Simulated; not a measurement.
NbRu: several calculations on one system

**1. Vibrations**

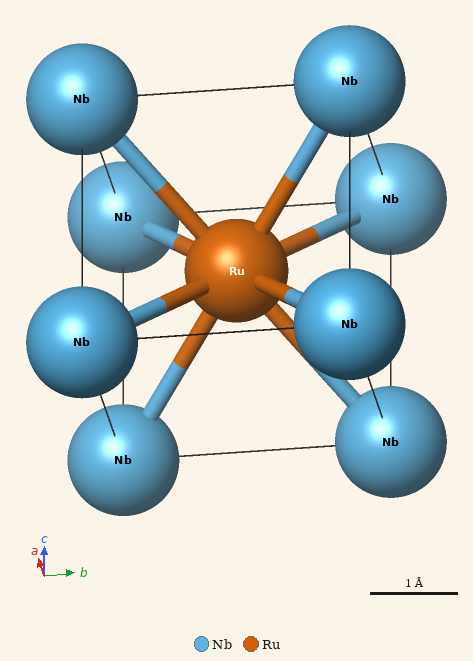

Phonons of crystalline NbRu relaxed at 3 GPa, space group Pm-3m (No. 221), at the zone centre. The picture is a ball-and-stick view of the cell of the calculation, seen from a free direction.

All numbers below come from DFT PBEsol, scalar-relativistic, plane waves, PAW.

Input file:
```yaml
crystal:
  lattice:
    - [3.1299524581, 0.0, 0.0]
    - [0.0, 3.1299524581, 0.0]
    - [0.0, 0.0, 3.1299524581]
  atoms:
    - { symbol: Nb, position: [0.0, 0.0, 0.0] }
    - { symbol: Ru, position: [0.5, 0.5, 0.5] }
basis:
  ecutwfc: 420
kpoints:
  mp_grid: { grid: [14, 14, 14] }
hamiltonian:
  xc: pbesol
scf:
  occupations: { method: fermi_dirac, width: 0.15 }
output:
  eigenvalues: true
phonons:
  method: dfpt
  eigenvectors: true
```

Run as
```bash
dft run input.yaml --threads 1 --pin off --max-ram 3072MiB --backend cpu --events-out ev --progress --plain --runs-dir out
```

The frequencies depend somewhat on the k-mesh and the smearing.

### Give the spectrum at this point.

The calculation's cell holds 2 atoms, so there are 3 optical modes, in 1 level. The optical modes span T₁u. No level is unstable.

| level | symmetry | frequency (cm⁻¹) | activity |
| --- | --- | --- | --- |
| 1 | T₁u | 145 | infrared-active |

In this calculation the crystal has no gap, so free carriers would screen its infrared response.

The modes drawn as arrows (one member of each degenerate set):

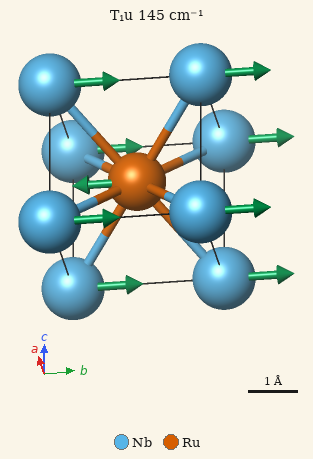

**2. Vibrations**

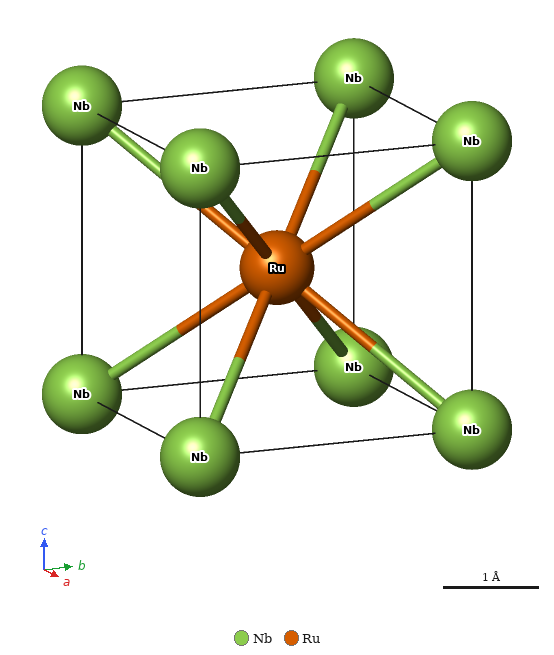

Lattice vibrations of solid NbRu at 0.98 times its rest volume, space group Pm-3m (No. 221), at the zone centre. The picture is a ball-and-stick view of the cell of the calculation, seen slightly off an axis.

Theory: DFT PBEsol, scalar-relativistic, plane waves, PAW. (plane-wave cutoff 420 eV; k-point mesh 14 × 14 × 14; occupations fermi dirac; smearing width 0.15 eV; no spin polarisation)

The frequencies depend somewhat on the k-mesh and the smearing.

### Give the spectrum at this point.

The calculation's cell holds 2 atoms, so there are 3 optical modes, in 1 level. The optical modes span T₁u. No level is unstable.

```json
{"level": "1", "symmetry": "T₁u", "frequency (cm⁻¹)": "149", "activity": "infrared-active"}
```

In this calculation the crystal has no gap, so free carriers would screen its infrared response.

The displacement patterns (one member of each degenerate set):

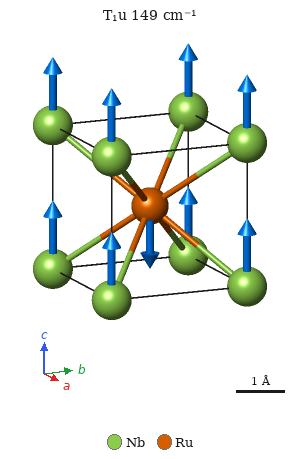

**3. One mode**

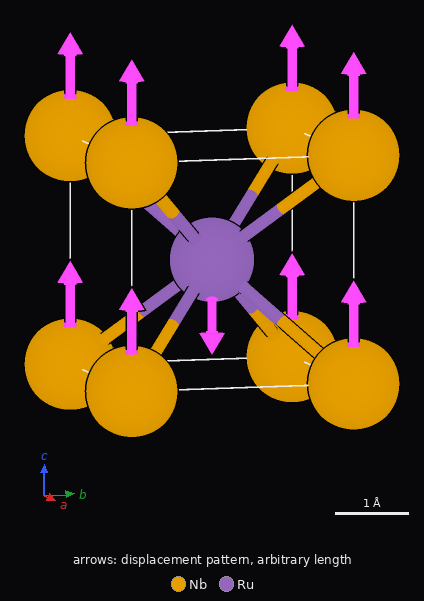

One vibrational mode of solid NbRu at 1.02 times its rest volume at the zone centre. The pink arrows give the relative displacements of the atoms. Style: ball-and-stick. Shown: the cell of the calculation, slightly off an axis.

These are results of DFT PBEsol, scalar-relativistic, plane waves, PAW, not measurements.

Input file:
```yaml
crystal:
  lattice:
    - [3.162969112, 0.0, 0.0]
    - [0.0, 3.162969112, 0.0]
    - [0.0, 0.0, 3.162969112]
  atoms:
    - { symbol: Nb, position: [0.0, 0.0, 0.0] }
    - { symbol: Ru, position: [0.5, 0.5, 0.5] }
basis:
  ecutwfc: 420
kpoints:
  mp_grid: { grid: [14, 14, 14] }
hamiltonian:
  xc: pbesol
scf:
  occupations: { method: fermi_dirac, width: 0.15 }
output:
  eigenvalues: true
phonons:
  method: dfpt
  eigenvectors: true
```

Launched with:
```bash
dft run input.yaml --threads 1 --pin off --max-ram 3072MiB --backend cpu --events-out ev --progress --plain --runs-dir out
```

The frequencies depend somewhat on the k-mesh and the smearing.

### Give the symmetry, activity and frequency of this mode.

This is the T₁u mode (triply degenerate; one member of the set is drawn) at 127 cm⁻¹, the only optical level, infrared-active by symmetry. The Nb sublattice moves against the Ru sublattice, along c; the kinetic energy is shared as Nb 52 %, Ru 48 %. In this calculation the crystal has no gap, so free carriers would screen its infrared response.

**4. Softest mode**

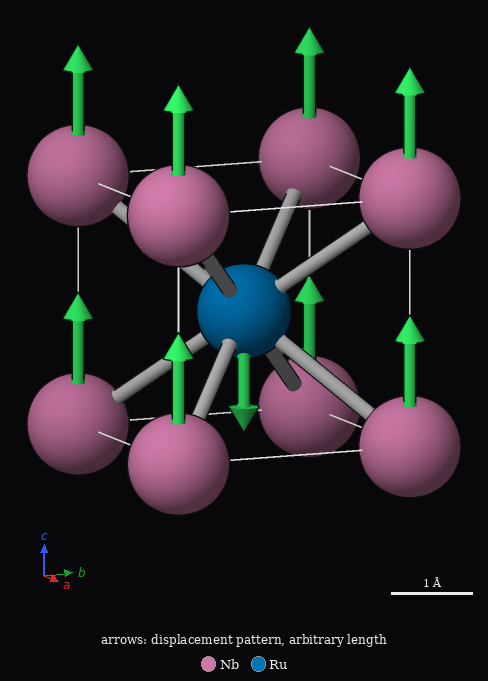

The lowest optical mode of a crystal of NbRu, space group Pm-3m (No. 221), at the zone centre. The green arrows are the displacements of the atoms (eigenvector over the root of the mass), of arbitrary overall length and sign. The picture is a ball-and-stick view of the cell of the calculation, seen slightly off an axis.

Theory: DFT PBEsol, scalar-relativistic, plane waves, PAW. (plane-wave cutoff 420 eV; k-point mesh 14 × 14 × 14; occupations fermi dirac; smearing width 0.15 eV; no spin polarisation)

The frequencies depend somewhat on the k-mesh and the smearing.

Is this crystal at a minimum with respect to the drawn distortion?

Yes: this softest mode has a real frequency, and so have all others here. That speaks for this wave vector alone: the rest of the zone isn't judged here. This is the T₁u mode (triply degenerate; one member of the set is drawn) at 138 cm⁻¹, the only optical level, infrared-active by symmetry. The Nb sublattice moves against the Ru sublattice, along c; the kinetic energy is shared as Nb 52 %, Ru 48 %. In this calculation the crystal has no gap, so free carriers would screen its infrared response.

Run times: 4 timed runs behind this (PBEsol phonon) took 45 to 48 s of wall time each, on one thread of Arm Neoverse V1. The hosts were shared, so the times are rough. The program was a development build.
